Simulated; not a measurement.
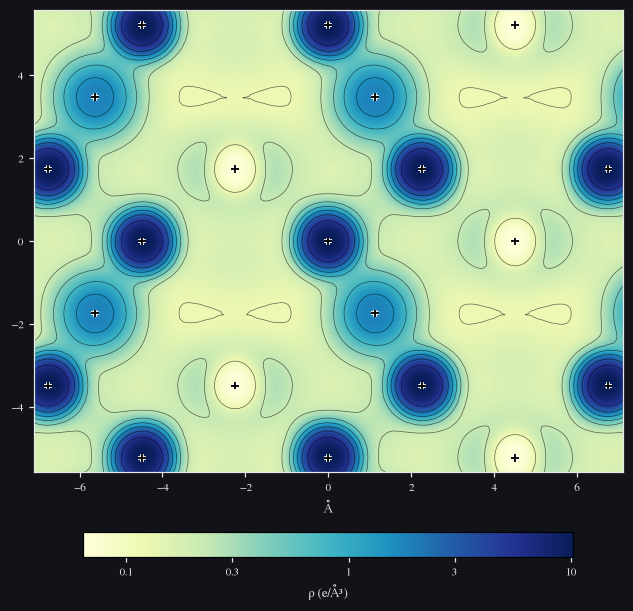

The valence charge density (pseudo) on a plane through atoms (crosses mark nuclei in the plane).

All numbers below come from Kohn-Sham DFT of a periodic cell, LDA, built-in PAW.

Candidates:
A. CuTe, a = 3.18 Å, b = 4.12 Å, c = 7.00 Å, α = 90.00°, β = 90.00°, γ = 90.00°. Space group Pmmn; not relaxed (largest force 0.7 eV/Å); computed pressure about −6 GPa in this cell.
B. Ti2AlC, a = 3.01 Å, b = 3.01 Å, c = 13.51 Å, α = 90.00°, β = 90.00°, γ = 120.00°. Space group P6₃/mmc; a structure from a database of computed crystals, not necessarily the ambient phase.

Q: Which candidate gave the map?

A: Candidate B: Ti2AlC on the (110) plane of the conventional cell, which holds Ti, Al and C. Ti–C (2.07 Å): the density is about 0.6 e/Å³ at the midpoint. Ti–Al (2.84 Å): the density is about 0.21 e/Å³ at the midpoint.

Wall times: LDA single point (4 atoms), 16 s on 2 threads; LDA cell relaxation (8 atoms), 44 s on 4 threads. They ran on Intel Xeon at 2.5 GHz (Skylake/Cascade Lake). Each time covers all that its run computed. The hosts were shared, and the program was a development build.
